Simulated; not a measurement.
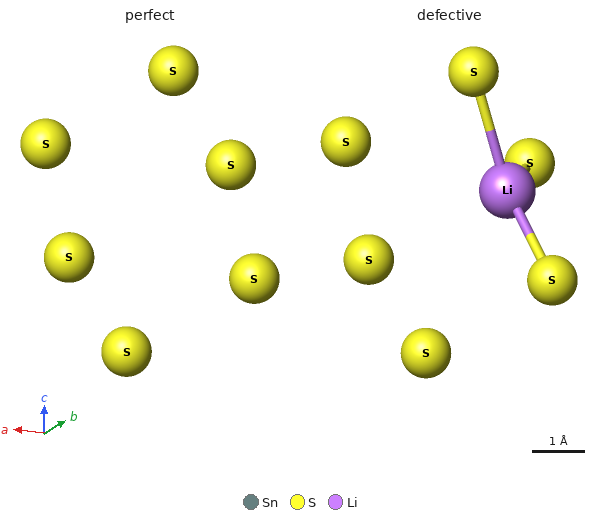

Left: perfect SnS₂. Right: the same region with one point defect, after relaxing the atoms in a supercell of 27 sites. A ball-and-stick model of the atoms within 3.3 Å of one point, seen from a free direction.

Theory: DFT PBE, scalar-relativistic, plane waves, PAW. Set-up: plane-wave cutoff 420 eV; k-point mesh 2 × 2 × 2; occupations gaussian; smearing width 0.01 eV; mesh shifted by (0.5, 0.5, 0.5); collinear spin. The cell is small and the k-mesh coarse, so the numbers are rough. The axes drawn are those of the host's conventional cell.

### What kind of defect was made?

An extra lithium atom is put between the host's atoms (an interstitial).

The charge state of the cell is 0.

### What does the relaxation do around it?

The Li atom starts with 6 S at 2.88 Å, 2 Sn at 3.41 Å around its place and ends with 3 S at 2.41 to 2.48 Å. Of the host's atoms, a tin atom moves furthest from its site, by 0.13 Å. The Li atom itself moves about 1.17 Å from where it was put, the exact value depending on how a shift of the host is counted.

Wall time of the runs, where recorded: PBE single point (27 atoms), 3.7 s; PBE relaxation (28 atoms), 4.6 min. They ran on 4 threads of Intel Xeon 6975P-C (Granite Rapids). This isn't a like-for-like benchmark. The machines were shared, and the program was a development build.
